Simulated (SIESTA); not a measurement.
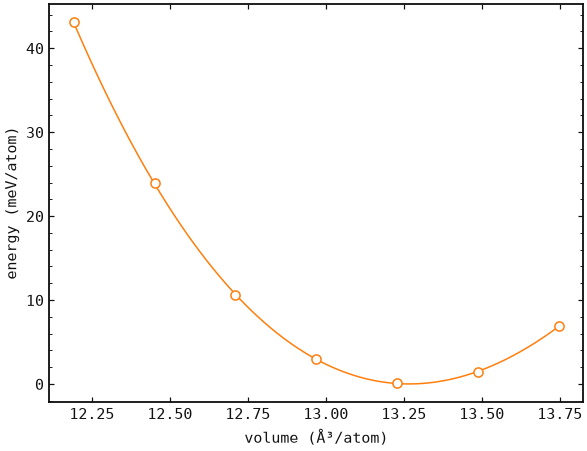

Plotted: energy against volume for CdO, space group Fm-3m (No. 225).

Structure:
```
CELL_PARAMETERS angstrom
0.00000 2.34950 2.34950
2.34950 0.00000 2.34950
2.34950 2.34950 0.00000
ATOMIC_POSITIONS crystal
Cd 0.00000 0.00000 0.00000
O 0.50000 0.50000 0.50000
```

Computed with SIESTA 5.4.2: DFT in numerical atomic orbitals with pseudopotentials, no spin polarisation; energies at scaled volumes of the given cell, shape and fractions fixed, counted from the fit's minimum, third-order Birch-Murnaghan fit. Level: revPBE with D3(BJ).

k mesh 10×10×10; occupations Fermi–Dirac; smearing width 0.05 eV; potentials PseudoDojo 0.4 standard NC; program settings basis DZP, mesh cutoff 800 Ry.

How stiff is the solid, and where is its volume at rest?

A third-order Birch–Murnaghan fit gives V0 = 13.27 Å³/atom, B0 = 135 GPa and B′ = 4.6.

Run time: the revPBE+D3(BJ) equation of state behind this (2 atoms in its input) took 3.2 min of wall time on one thread of Arm Neoverse V1. The host was shared with other jobs, which can slow a run.
